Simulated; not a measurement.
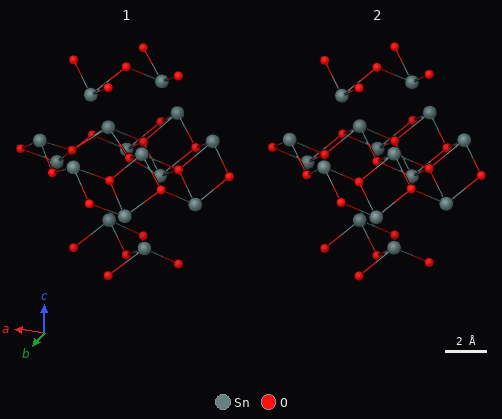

Two geometries of a defect cell of composition Sn₁₅O₁₆, drawn at one scale. One is the start of a relaxation, the other its converged end. Style: ball-and-stick. Shown: the atoms within 5.8 Å of the atom that moves most (axes of the conventional cell (2 times the calculation's cell) (origin shifted)), from a free direction. Lengths and directions refer to the drawn axes.

Computed with DFT PBE, scalar-relativistic, plane waves, PAW. Set-up: plane-wave cutoff 420 eV; k-point mesh 3 × 3 × 3; occupations gaussian; smearing width 0.02 eV; collinear spin; atoms relaxed in a fixed cell; force threshold 0.025 eV/Å; at most 45 steps.

Q: Which of the two is the end point?

A: Structure 1 is the relaxed one. Case: Sn vacancy (site c), charge +0, atoms relaxed at the host's cell. The energy falls by 1.439 eV per cell of the calculation in 5 geometry steps. Largest force component: 1.7 eV/Å at the start, 0.017 eV/Å at the end. The largest moves, 0.24 Å, are those of O atoms. By element the largest moves are O 0.24 Å, Sn 0.08 Å. The cell doesn't change. Among the contacts that change: O–Sn 2.255 → 2.120 Å, O–Sn 2.255 → 2.314 Å, O–Sn 2.255 → 2.205 Å, O–Sn 2.255 → 2.281 Å. Among the angles between lasting bonds that change: O–Sn–O 74.7° → 89.3°, Sn–O–Sn 118.1° → 124.1°, Sn–O–Sn 105.3° → 111.2°. The program noted that the starting moments weren't kept.

Run time: the PBE relaxation behind this (31 atoms in its input) took 14 min of wall time on 4 threads of Intel Xeon at 2.5 GHz (Skylake/Cascade Lake), with a peak memory of 2.8 GiB. The command was `dft run input.yaml --threads 4 --pin off --max-ram 10240MiB --backend cpu --events-out ev --progress --plain --runs-dir out`. The machine was shared with other jobs. The program was a development build.
